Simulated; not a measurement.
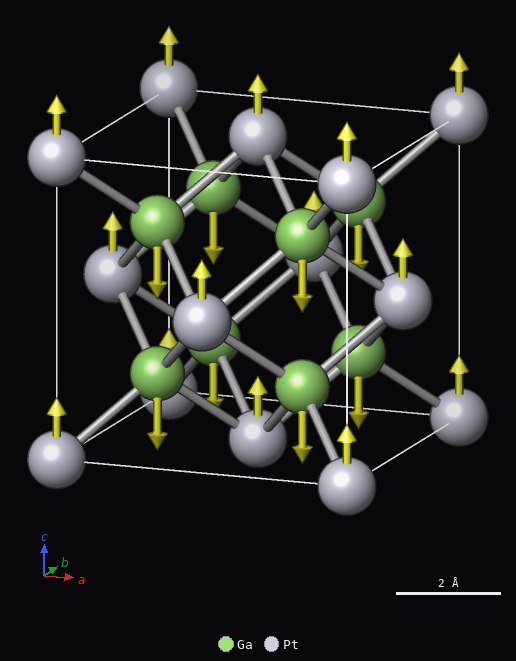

The lowest optical mode of crystalline Ga$_{2}$Pt, space group Fm-3m (No. 225), at the zone centre. The yellow arrows give the relative displacements of the atoms. Style: ball-and-stick. Shown: the conventional cell (4 times the calculation's cell), slightly off an axis. Lengths and directions refer to the drawn axes.

All numbers below come from DFT PBE, scalar-relativistic, plane waves, PAW.

The input:
```yaml
crystal:
  lattice:
    - [0.0, 3.0072493878, 3.0072493878]
    - [3.0072493878, 0.0, 3.0072493878]
    - [3.0072493878, 3.0072493878, 0.0]
  atoms:
    - { symbol: Ga, position: [0.25, 0.25, 0.25] }
    - { symbol: Ga, position: [0.75, 0.75, 0.75] }
    - { symbol: Pt, position: [0.0, 0.0, 0.0] }
basis:
  ecutwfc: 420
kpoints:
  mp_grid: { grid: [14, 14, 14] }
hamiltonian:
  xc: pbe
scf:
  occupations: { method: fermi_dirac, width: 0.15 }
output:
  eigenvalues: true
phonons:
  method: dfpt
  eigenvectors: true
  qmesh: [2, 2, 2]
  temperatures: { t_max: 1000, t_step: 100 }
  qpath:
    path:
      - [[0.0, 0.0, 0.0], [0.5, 0.0, 0.5], [0.625, 0.25, 0.625]]
      - [[0.375, 0.375, 0.75], [0.0, 0.0, 0.0], [0.5, 0.5, 0.5], [0.5, 0.25, 0.75], [0.5, 0.0, 0.5]]
    npoints: 8
```

Run as
```bash
dft run input.yaml --threads 1 --pin off --max-ram 2560MiB --backend cpu --events-out ev --progress --plain --runs-dir out
```

The frequencies depend somewhat on the k-mesh and the smearing.

> Is the structure stable against all modes at this point?

Yes: this softest mode has a real frequency, and so have all others here. That speaks for this wave vector alone: the rest of the zone isn't judged here. This is the T₁u mode (triply degenerate; one member of the set is drawn) at 152 cm⁻¹, the lowest optical level, infrared-active by symmetry. The Ga sublattice moves against the Pt sublattice, along c; the kinetic energy is shared as Ga 58 %, Pt 42 %. In this calculation the crystal has no gap, so free carriers would screen its infrared response.

Run time: a run of the PBE phonon calculation behind this took 19 min (wall time) on one thread of Intel Xeon Platinum 8375C (Ice Lake), with a peak memory of 2 GiB. The host was shared with other jobs. The program was a development build.
